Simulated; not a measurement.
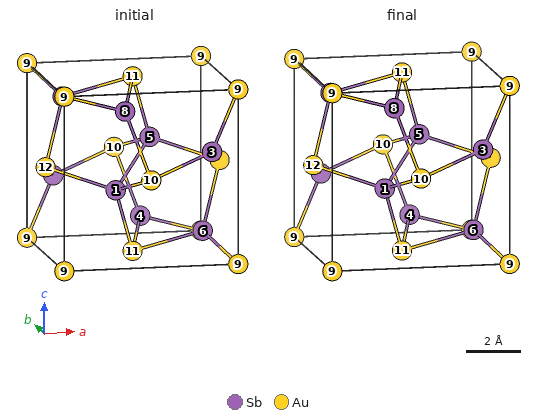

The structure of crystalline Sb2Au (built on the database_205 type) (coarse preliminary run) before (left) and after (right) a relaxation, at one scale.

A ball-and-stick model of the cell of the calculation, seen slightly off an axis.

Case: structure reported for this formula (Pa-3, No. 205).

Level of theory: DFT PBE, scalar-relativistic, plane waves, PAW. Settings: plane-wave cutoff 420 eV; k-point mesh 4 × 4 × 4; occupations gaussian; smearing width 0.1 eV; no spin polarisation; cell and atoms relaxed; force threshold 0.04 eV/Å; at most 70 steps.

Question: Describe what moved and what it gained.

Answer: The largest moves relative to the cell, 0.005 Å, are those of Sb atoms. Au stays in place. The drawn cell changes as follows: a = b = c 6.658 → 6.791 Å (+2.0 %); the volume changes by +6.1 %. Among the contacts that change: Au–Sb 2.762 → 2.818 Å, Sb–Sb 2.860 → 2.906 Å. The space group stays Pa-3 (No. 205). The energy falls by 21.5 meV per atom in 2 accepted moves (4 points after the start). Largest force component: 0.046 eV/Å at the start, 0.0013 eV/Å at the end. The pressure goes from 4.97 to −0.06 GPa. The line search rejected the trial step at point 1 of the run, counted from 0. At 1 point the geometry stayed and the basis and grid were re-selected for the new cell (energy shift of 0.4 meV per atom at most each time). Cost: 2.3 min on 1 thread of Arm Neoverse V1 (shared host), peak memory 0.72 GiB.
